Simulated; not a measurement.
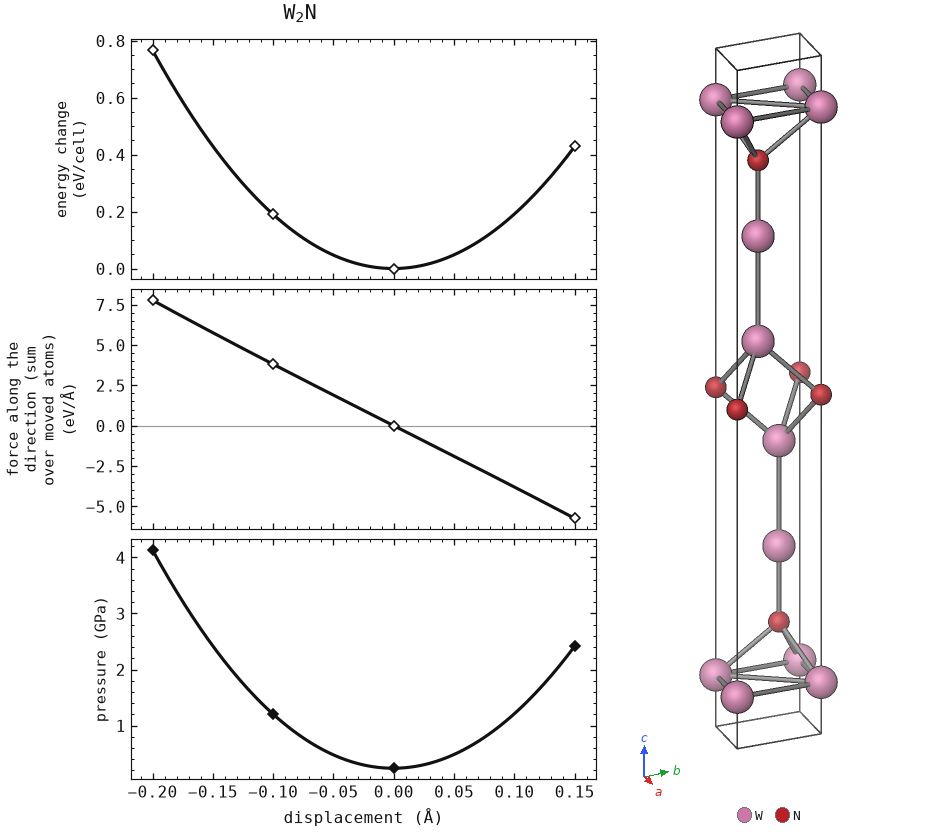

The plot gives the computed energy change, force along the direction (sum over moved atoms) and pressure against displacement for W₂N, space group P-3m1 (No. 164). The cell is drawn beside the plot.

The given structure:
```xyz
9
Lattice="2.8025 0.0000 0.0000 -1.4012 2.4270 0.0000 0.0000 0.0000 17.4517" Properties=species:S:1:pos:R:3 pbc="T T T"
W     0.0000    0.0000    1.3251
W     0.0000    0.0000   16.1266
W     0.0000    1.6180    4.5814
W     1.4012    0.8090   12.8703
W     0.0000    1.6180    7.2879
W     1.4012    0.8090   10.1637
N     0.0000    0.0000    8.7258
N     0.0000    1.6180    2.6297
N     1.4012    0.8090   14.8220
```

Method: all atoms of one element of a crystal moved along a line, all else fixed, by plane-wave density functional theory with PAW datasets, free energies less that of the undisturbed cell, pressure positive in compression; scalar-relativistic. Level: PBEsol, no spin polarisation.

```tsv
setting	value
wave cutoff	420 eV
k mesh	18×18×4
occupations	Gaussian
smearing width	0.15 eV
k shift	(0, 0, 0) (mesh steps)
start	relaxed
moved element	W
direction	(-0.6742, -0.3892, 0.6277) (Cartesian unit vector)
```

Question: Is the starting structure at a minimum along this coordinate?

Answer: Yes: the energy rises on both sides of the starting structure, which is therefore a minimum along this path.

Question: What does the force along the direction (sum over moved atoms) do across the range?

Answer: It falls from 7.8 eV/Å at displacement −0.20 Å to −5.7 eV/Å at 0.15 Å, and changes sign near 0.00 Å.

Caveats: no spin polarisation, a magnetic state may lie lower.

The computed values:

```json
{"displacement (Å)": "-0.20", "energy change (eV/cell)": "0.7659", "force along the direction (sum over moved atoms) (eV/Å)": "7.8", "pressure (GPa)": "4.130"}
{"displacement (Å)": "-0.10", "energy change (eV/cell)": "0.1900", "force along the direction (sum over moved atoms) (eV/Å)": "3.8", "pressure (GPa)": "1.203"}
{"displacement (Å)": "0.00", "energy change (eV/cell)": "0.0000", "force along the direction (sum over moved atoms) (eV/Å)": "0.0", "pressure (GPa)": "0.239"}
{"displacement (Å)": "0.15", "energy change (eV/cell)": "0.4285", "force along the direction (sum over moved atoms) (eV/Å)": "-5.7", "pressure (GPa)": "2.416"}
```

Run times: 4 of the runs behind this (PBEsol single point; inputs of 9 atoms) needed 34 to 59 s of wall time each, on 2 threads of Intel Xeon 6975P-C (Granite Rapids) or Intel Xeon Platinum 8375C (Ice Lake). Launch command: `dft run input.yaml --threads 2 --pin off --max-ram 5120MiB --backend cpu --events-out ev --progress --plain --runs-dir out`. The hosts were shared, so the times are rough. The program was a development build.
